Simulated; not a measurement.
Pt

The calculation's input:

```
crystal:
  lattice:
    - [0.0, 1.9609, 1.9609]
    - [1.9609, 0.0, 1.9609]
    - [1.9609, 1.9609, 0.0]
  atoms:
    - { symbol: Pt, position: [0.0, 0.0, 0.0] }
hamiltonian:
  xc: pbesol
  pseudopotentials: { kind: paw_fr }
magnetization:
  noncollinear: true
  spin_orbit: true
kpoints:
  mp_grid: { grid: [12, 12, 12] }
  band_path:
    path:
      - [[0.0, 0.0, 0.0], [0.5, 0.0, 0.5], [0.5, 0.25, 0.75], [0.375, 0.375, 0.75], [0.0, 0.0, 0.0], [0.5, 0.5, 0.5], [0.625, 0.25, 0.625], [0.5, 0.25, 0.75], [0.5, 0.5, 0.5], [0.375, 0.375, 0.75]]
      - [[0.625, 0.25, 0.625], [0.5, 0.0, 0.5]]
    npoints: 14
scf:
  occupations: { method: fermi_dirac, width: 0.05 }
  n_extra_bands: 6
output:
  forces: true
  stress: true
  eigenvalues: true
  fatbands: false
  write_density: true
  write_potential: true
  elf: true
  volumetric_format: npy
```

Run with:

```sh
dft run input.yaml --threads 2 --pin off --max-ram 5632MiB --backend cpu --events-out ev --progress --plain --runs-dir out
```

Below, planes, directions and counts refer to the conventional cell (a = 3.92 Å, b = 3.92 Å, c = 3.92 Å, α = 90.00°, β = 90.00°, γ = 90.00°).

Space group Fm-3m.

All numbers below come from Kohn-Sham DFT of a periodic cell, PBEsol, spin-orbit coupling, built-in PAW.

**What can the converged valence pseudo-density and electron localisation function tell about the bonding?**

Pt–Pt (2.77 Å): ρ at the midpoint is about 0.38 e/Å³; the ELF is about 0.30 at the midpoint (no shared electron pair shows on this line).

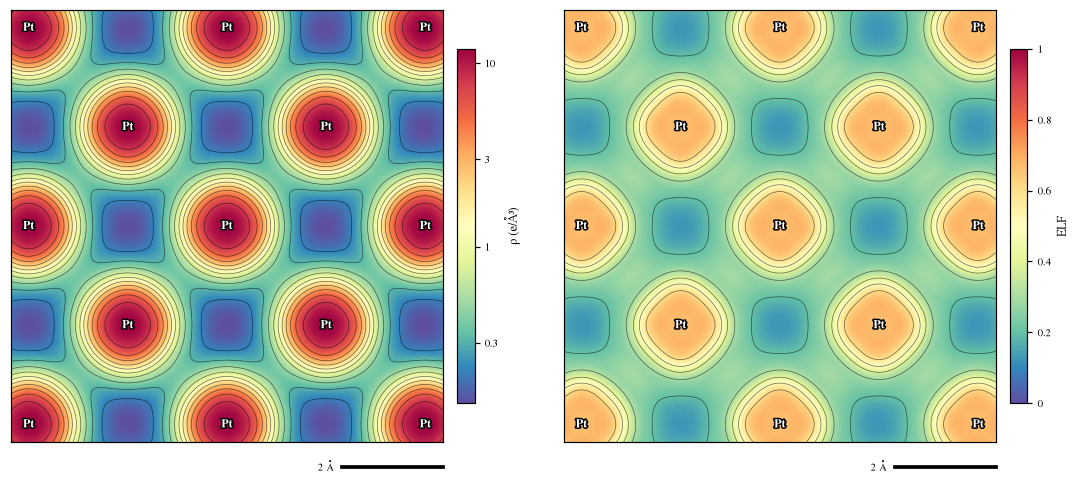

Computed valence pseudo-density and electron localisation function on the (010) plane of the conventional cell, in this order. 

The density is the valence pseudo-density of a PAW calculation; it isn't the true density close to the nuclei.

The PBEsol band structure with spin-orbit coupling behind this needed 6.4 s (wall time) on 2 threads of Arm Neoverse V1, with a peak memory of 0.38 GiB. The host was shared with other jobs. The program was a development build.
